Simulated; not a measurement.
# Run report: Cu$_{3}$Sn, phonon calculation

Cu$_{3}$Sn (Fm-3m, 4 atoms in the cell), computed with DFT LDA, scalar-relativistic, plane waves, PAW, no spin polarisation.

The structure derives from a Materials Project entry. It belongs to a series of runs on one base structure; here: zone-centre phonons at 5 GPa.

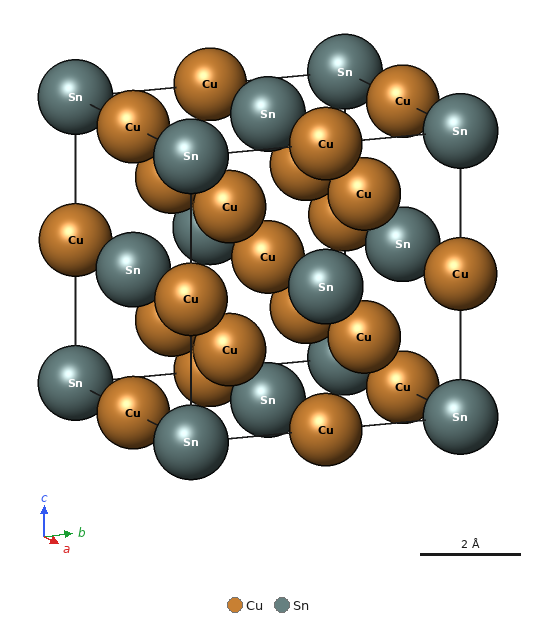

Fig. 1: The structure as given in the input (spheres-only view of the cell 4 times as large as that of the calculation, set on its symmetry axes, seen slightly off an axis).

### The input
```yaml
crystal:
  lattice:
    - [0.0, 2.9595778643, 2.9595778643]
    - [2.9595778643, 0.0, 2.9595778643]
    - [2.9595778643, 2.9595778643, 0.0]
  atoms:
    - { symbol: Cu, position: [0.5, 0.5, 0.5] }
    - { symbol: Cu, position: [0.75, 0.75, 0.75] }
    - { symbol: Cu, position: [0.25, 0.25, 0.25] }
    - { symbol: Sn, position: [0.0, 0.0, 0.0] }
basis:
  ecutwfc: 420
kpoints:
  mp_grid: { grid: [12, 12, 12] }
hamiltonian:
  xc: lda
scf:
  occupations: { method: fermi_dirac, width: 0.15 }
output:
  eigenvalues: true
phonons:
  method: dfpt
  eigenvectors: true
```

Hardware: 1 thread of Arm Neoverse V1, 24 GiB of memory available, shared host.

Launch command:
```bash
dft run input.yaml --threads 1 --pin off --max-ram 3072MiB --backend cpu --events-out ev --progress --plain --runs-dir out
```

### What the program printed
```
band count auto-derived: 44 (N_el = 71.0; filled up to band 36; 43 by the electrons, moments and atoms)
zone centre: on kpoints.mp_grid the ground state, and the responses unless they are solved on pairs of k-points, stand on 163 of the mesh's 1728 k-points, reduced under 8 symmetry operations, with k and −k counted as one. Each operation leaves every solved displacement unchanged or reverses it
Engine: dft, aarch64-unknown-linux-gnu
Pseudopotentials: kind: paw
Pseudopotential: Cu, paw, valence charge 19, recommended cutoff 420 eV (normal), Cu.paw
Pseudopotential: Sn, paw, valence charge 14, recommended cutoff 420 eV (normal), Sn.paw
Functional definition: SPW92
  exchange = slater_x
  correlation = pw_c
Crystal: 4 atoms, lattice volume = 51.846 Å³
Basis set: ecut = 420 eV, 965 PW (Γ), exchange–correlation on 60×60×60 points (8 copies of the dense FFT grid, shifted against one another)
Bands: 44, of which v1, the nominal top of the filled ones, is band 36 counted from 1 (35 counted from 0)
Symmetry: 48 space group operations
k-points: 163 of 1728 (irreducible under 8 space group operations, time reversal used)
Non-local potential: Cu, projectors of the file, l = 0: 3, l = 1: 2, l = 2: 3, l = 3: 1
Non-local potential: Sn, projectors of the file, l = 0: 2, l = 1: 2, l = 2: 2, l = 3: 2
PAW form: soft (Blöchl's): semilocal exchange-correlation on the pseudo side does not see the compensation charge
PAW frozen core: Cu, regenerated for the run's functional, and the local potential with it (the file was generated under x = pbe(κ = 0.804, μ = 0.2195149727645171), c = pbe(β = 0.06672455060314922))
PAW frozen core: Sn, regenerated for the run's functional, and the local potential with it (the file was generated under x = pbe(κ = 0.804, μ = 0.2195149727645171), c = pbe(β = 0.06672455060314922))
PAW one-centre angular grid: Cu, 590 points (default); XC on 64 Gauss nodes
PAW one-centre angular grid: Sn, 590 points (default); XC on 64 Gauss nodes
Initial density: superposition of atomic densities (neutral atoms: chi_scale 0, normalization atom), corrected by the library's trained network
Initial wavefunctions: pseudopotential atomic-orbital guess
Functional: x = slater, c = lda
SCF iter   1: F=—  HF=-25546.455342 eV  |F-HF|=—  |Δ(HF+E_count)|=         —  Δρ=1.80e-2  dr2=7.56e-2  ethr=1.77e-3  ⟨swp⟩=6.3  Hψ=26170  notcnv=0  defer=42
preconditioner: auto → Kerker (q_TF=auto, 2.875 Å⁻¹)  [metal: Δε(μ)=0.092 eV  Ē_g=14.335 eV  σ=0.150 eV  W_gap=0.15  n_scr=14 (ndim 8)  ℏωp=35.4 eV  f_vac=0.000  D(μ)=0.80/eV (n_scr^D=0)]
SCF iter   2: F=—  HF=-25546.435633 eV  |F-HF|=—  |Δ(HF+E_count)|=   1.97e-2  Δρ=3.71e-3  dr2=3.15e-3  ethr=1.07e-4  ⟨swp⟩=2.0  Hψ=12217  notcnv=0  defer=122
SCF iter   3: F=—  HF=-25546.434275 eV  |F-HF|=—  |Δ(HF+E_count)|=   1.36e-3  Δρ=2.74e-3  dr2=1.82e-3  ethr=4.43e-6  ⟨swp⟩=2.0  Hψ=10691  notcnv=0  defer=122
SCF iter   4: F=—  HF=-25546.433739 eV  |F-HF|=—  |Δ(HF+E_count)|=   5.36e-4  Δρ=4.43e-4  dr2=8.15e-5  ethr=2.56e-6  ⟨swp⟩=1.1  Hψ=7457  notcnv=0  defer=122
SCF iter   5: F=—  HF=-25546.433741 eV  |F-HF|=—  |Δ(HF+E_count)|=   1.32e-6  Δρ=1.72e-4  dr2=1.83e-5  ethr=1.15e-7  ⟨swp⟩=2.0  Hψ=9809  notcnv=0  defer=122
SCF iter   6: F=—  HF=-25546.433728 eV  |F-HF|=—  |Δ(HF+E_count)|=   1.26e-5  Δρ=1.84e-4  dr2=1.13e-5  ethr=2.58e-8  ⟨swp⟩=2.0  Hψ=10642  notcnv=0  defer=122
SCF iter   7: F=—  HF=-25546.433724 eV  |F-HF|=—  |Δ(HF+E_count)|=   4.15e-6  Δρ=2.51e-5  dr2=3.00e-7  ethr=1.60e-8  ⟨swp⟩=2.0  Hψ=10802  notcnv=0  defer=122
SCF iter   8: F=—  HF=-25546.433730 eV  |F-HF|=—  |Δ(HF+E_count)|=   6.44e-6  Δρ=1.29e-5  dr2=1.23e-7  ethr=4.22e-10  ⟨swp⟩=2.0  Hψ=12752  notcnv=0  defer=122
SCF iter   9: F=—  HF=-25546.433730 eV  |F-HF|=—  |Δ(HF+E_count)|=   4.59e-8  Δρ=2.22e-6  dr2=4.31e-9  ethr=1.73e-10  ⟨swp⟩=2.0  Hψ=10553  notcnv=0  defer=122
SCF iter  10: F=—  HF=-25546.433730 eV  |F-HF|=—  |Δ(HF+E_count)|=   1.24e-9  Δρ=7.25e-7  dr2=3.73e-10  ethr=6.07e-12  ⟨swp⟩=2.0  Hψ=9679  notcnv=0  defer=122
SCF iter  11: F=—  HF=-25546.433730 eV  |F-HF|=—  |Δ(HF+E_count)|=  7.64e-11  Δρ=4.06e-7  dr2=6.54e-11  ethr=1.00e-12  ⟨swp⟩=2.0  Hψ=9971  notcnv=0  defer=122
SCF iter  12: F=-25546.433730 eV  HF=-25546.433730 eV  |F-HF|=7.28e-12  |Δ(HF+E_count)|=  2.55e-11  Δρ=9.38e-8  dr2=3.59e-12  ethr=1.00e-12  ⟨swp⟩=8.6  Hψ=38778  notcnv=0
SCF 1 converged in 12 iterations: F = -25546.433730 eV  dr2 = 3.59e-12
  greatest PAW one-centre occupation: 1.000 electrons in one spin orbital (limit 2), on the Cu atom at site 0 (counted from 0), in its partial waves of l = 0
```

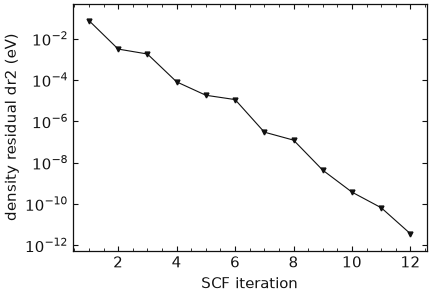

Fig. 2: Convergence of the self-consistent field: density residual dr2 against the SCF iteration. The residual falls at every step.

```
DFPT response loops at Γ: preconditioner auto → Kerker (q_TF=auto, 2.875 Å⁻¹) (partly filled bands, converged f_vac=0.000); β = 1.00, the filter's whole step (`scf.mixing.beta` (0.50) is not read by the response loops under this deck's `scf.mixing.preconditioner`; to damp them name `kerker` or `kerker_dos`, under which they read `scf.mixing.beta`, and type it under 1.00, their step now; both keys bind the ground state too); Broyden in place of MSR1
SCF converged after 12 iterations
Free energy (F): -25546.433730 eV
Harris-Foulkes:  -25546.433730 eV  (|F-HF|=7.28e-12)
Internal energy: -25546.374472 eV  (E = F + TS)
E sigma→0 (E₀):  -25546.404101 eV
Entropy (-TS):   -0.059258 eV (-14.814 meV/atom)
Fermi energy:    18.044646 eV
--- Per-component energies (eV) ---
  E_band       = -1037.143819
  E_kinetic    = 1097.970332
  E_local      = -13149.039272  (includes V_loc(G=0)·N_el)
  E_nonlocal   = 1164.099956
  E_hartree    = 6014.587552
  E_xc         = -648.814074
  E_vxc        = -448.880607  (∫ρ·V_xc dr)
  E_paw        = -8785.576951  (= ΣΔE_a)
  E_vpaw       = -1730.469871  (= ΣTr[D̂ρ^β])
  E_aug_tail   = 0.000740  (compensation charges beyond the density's cutoff)
  E_ewald      = -11241.376634
  E_core_change = 1.773878  (= ΣΔE_core)
  E_smearing   = -0.059258  (= −TS)
  E_closure    = 0.000000  (closes the sum)
  Σ components = -25546.433730   (vs F -25546.433730, Δ=0.00e0)
--- Band table (eV; the first three rows and the last of 163) ---
  k-point 0: bands = ["-94.7444", "-94.7428", "-94.2625", "-52.5728", "-52.5728", "-52.5728", "-52.5655", "-52.5655", "-52.5655", "-52.0883", "-52.0883", "-52.0883", "-3.8177", "-3.8177", "-3.8177", "-3.7509", "-3.7509", "5.6214", "12.7315", "12.7315", "12.7315", "13.0831", "13.0831", "13.8902", "13.8902", "13.8902", "14.8467", "14.8467", "14.8467", "14.8969", "14.8969", "15.1411", "15.1411", "19.9967", "20.4852", "20.4852", "20.4852", "21.5477", "21.5477", "21.5477", "22.4070", "23.2376", "23.2376", "23.2376"]
  k-point 1: bands = ["-94.7444", "-94.7429", "-94.2625", "-52.5728", "-52.5727", "-52.5727", "-52.5657", "-52.5657", "-52.5656", "-52.0883", "-52.0883", "-52.0883", "-3.8178", "-3.8168", "-3.8168", "-3.7506", "-3.7506", "5.7123", "12.6554", "12.7213", "12.7213", "13.1289", "13.1289", "13.8786", "13.8786", "13.8942", "14.7442", "14.7573", "14.7573", "14.9603", "14.9603", "15.1333", "15.1333", "19.0387", "20.2234", "20.2234", "20.4296", "21.8002", "21.8099", "21.8099", "22.8450", "23.1879", "23.1879", "23.8534"]
  k-point 2: bands = ["-94.7443", "-94.7430", "-94.2625", "-52.5727", "-52.5724", "-52.5724", "-52.5661", "-52.5661", "-52.5657", "-52.0884", "-52.0882", "-52.0882", "-3.8180", "-3.8143", "-3.8143", "-3.7496", "-3.7496", "5.9825", "12.4132", "12.7109", "12.7109", "13.2383", "13.2383", "13.8479", "13.8479", "13.8718", "14.4848", "14.6260", "14.6260", "15.0112", "15.0112", "15.1186", "15.1186", "17.7393", "19.8373", "19.8373", "20.1712", "21.8413", "21.8413", "22.3081", "22.9179", "23.5255", "23.5255", "25.8315"]
  k-point 162: bands = ["-94.7436", "-94.7436", "-94.2626", "-52.5758", "-52.5740", "-52.5696", "-52.5696", "-52.5636", "-52.5635", "-52.0885", "-52.0885", "-52.0876", "-3.8138", "-3.8138", "-3.7895", "-3.7573", "-3.7385", "8.8836", "11.4377", "11.4377", "12.2762", "13.3529", "13.6395", "13.6395", "13.7156", "13.9671", "13.9671", "14.3432", "14.3859", "15.0336", "15.0336", "15.0809", "15.1393", "15.3163", "15.3163", "15.3277", "22.1427", "22.3752", "22.8717", "22.8717", "29.0591", "29.0591", "29.6964", "30.2482"]
--- Phonons (Γ-DFPT): 3 representative perturbations + reference, on 163 of 1728 k-points (Σ response iterations 11) ---
  k mesh reduced under 8 symmetry operations, with k and −k counted as one. Each operation leaves every solved displacement unchanged or reverses it
  ASR residual: 3.384e-4 → 0.000e0 eV/Å²; symmetrization residual: 3.878e-6 eV/Å²
  ASR residual per site (eV/Å²): 3.09e-4 3.38e-4 3.38e-4 1.12e-4
  Γ frequencies (cm⁻¹): 0.00 0.00 0.00 142.28 142.28 142.28 149.47 149.47 149.47 208.78 208.78 208.78
  non-analytic LO–TO correction: not included (Born effective charges unavailable; polar crystals: no LO–TO splitting at Γ)
```

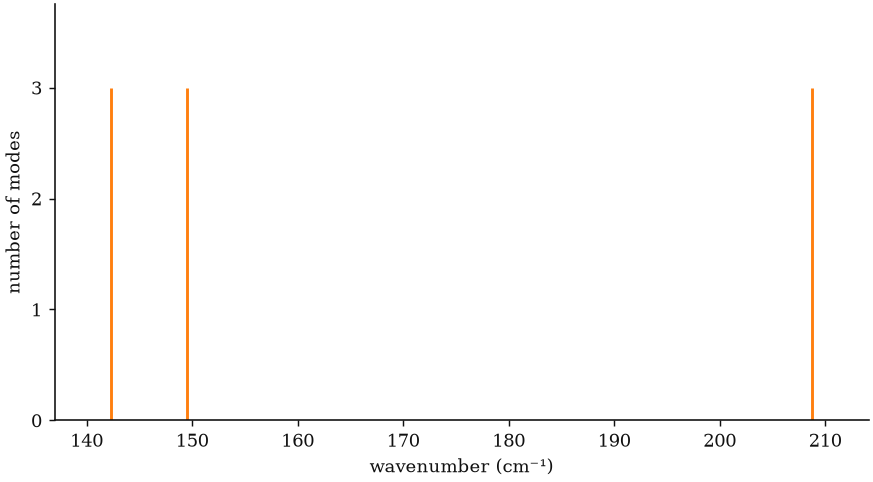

Fig. 3: Optical phonons at the zone centre (no LO–TO term); neighbouring modes closer than 3 cm⁻¹ are counted in one stick. 9 modes from 142 to 209 cm⁻¹, none imaginary.

### Results in brief

| quantity | value |
| --- | --- |
| outcome | converged |
| space group (tolerance 0.01 Å) | Fm-3m (225) |
| electrons treated | 71 |
| free energy | −25546.4337 eV |
| Fermi energy | 18.045 eV |
| gap on the k-point mesh | none (metallic) |
| wall time | 3.3 min |
| peak memory | 1.4 GiB |

### Notes

Results are sensitive to the k-point mesh.
